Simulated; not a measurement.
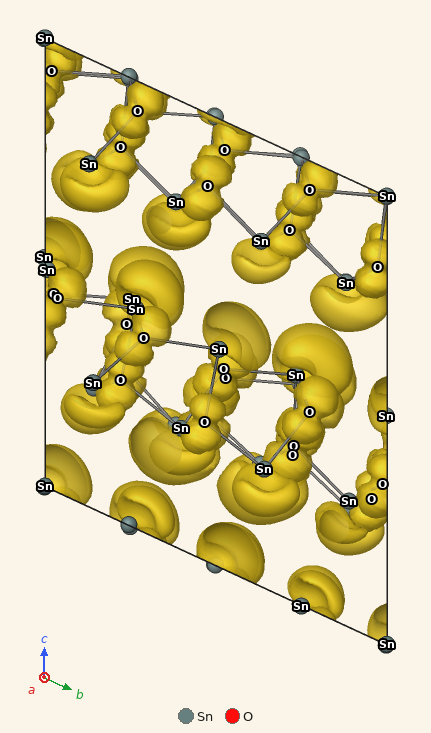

The picture shows: A tin vacancy in SnO (64-site supercell, relaxed). Density of the Kohn–Sham states between +0.17 and +0.23 eV from the Fermi level (set midway between the highest filled and lowest empty level), scaled to one electron: yellow surface at 0.002 1/Å³, in the supercell (defect at the centre) seen along the a axis.

Host space group Pmn2_1; k mesh 1×1×1 (Γ alone, too coarse to place levels well against the band edges), Gaussian smearing of 0.05 eV; spin-polarised. The host cell comes from a database of computed structures, not from a measurement. The defect started at one place with small seeded moments; other sites and spin states weren't tried.

Theory: DFT PBE, scalar-relativistic, plane waves, PAW.

In a PAW calculation such maps are meaningful between the atoms, not at the nuclei.

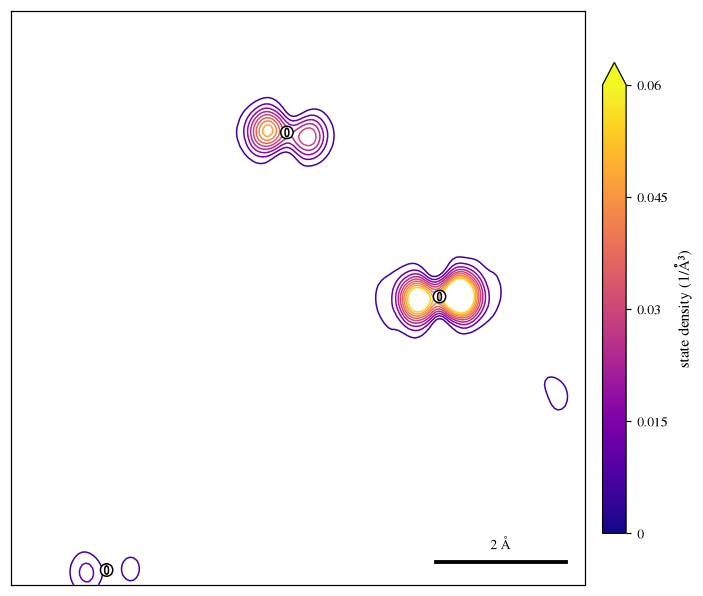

Also shown: a map on a plane through the defect site (centre) and two of its neighbours; periodic copies of the defect may show near the edges.

**Is this a localised defect state, and where does it sit?**

The summed density of these states is spread over much of the cell: about 10 % lies on the three atoms within 2.6 Å of the site, out of 63. Shares are sums over atomic cells sized by the Bader volumes. Projected on a minimal set of atomic orbitals, a measure other than the cells, its character is O 2p (45 %), Sn 5s (30 %) and Sn 5p (20 %). The window holds 2 spin-orbitals, empty. The perfect supercell's gap on this k mesh is 1.9 eV (semilocal functionals narrow gaps, and a coarse mesh can miss the band edges).

Run times: 49 s (state densities), 9.8 s (perfect supercell) and 2.8 min (neutral defect), on 8 threads of Arm Neoverse N1, with other jobs on the host.
